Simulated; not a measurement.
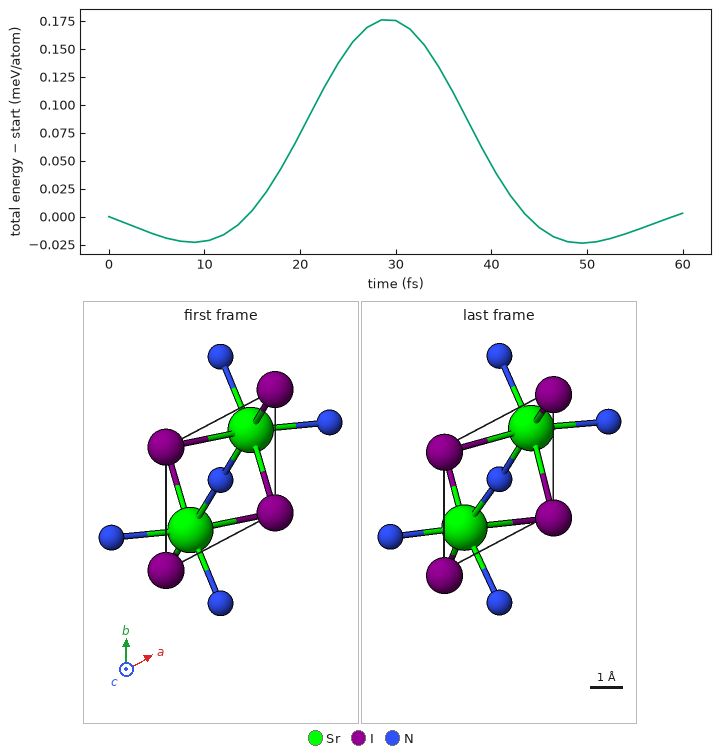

First-principles dynamics of a 4-atom cell of Sr$_{2}$IN (built on the measured structure type), 60 fs long. The picture is a ball-and-stick view of the reduced simulation cell, seen along the c axis. Bonds to atoms that aren't drawn are left out. Lengths and directions refer to the drawn axes.

Level of theory: DFT, PBE, plane waves, PAW. Run with plane-wave cutoff 420 eV; k-point mesh 4 × 4 × 4; Fermi-Dirac smearing 0.146 eV; constant energy (NVE); velocities drawn for 1700 K; time step 1.5 fs.

Is this trajectory numerically sound?

The total energy stays between −0.024 and 0.18 meV per atom of its start. A straight-line fit has a slope that amounts to −0.0077 meV per atom over 60 fs (under 0.1 % of the mean kinetic energy), and the ripple about it is 0.2 % of the kinetic energy's fluctuation. With a drift under 2 % and a ripple under 7 %, the integration is accurate. Over the second half the temperature averages 975 K (spread ±398 K). The first frame carries almost no forces, so kinetic energy first flows into potential energy: the temperature drops from 1700 to 327 K within 30 fs, and without a thermostat its mean stays below the start. The potential energy still changes at the end, so equilibrium isn't shown. The potential energy in the second half lies on average 70.3 meV per atom above the first frame.

Cost: 89 s on 4 threads of Arm Neoverse N1 (shared host), peak memory 0.48 GiB.
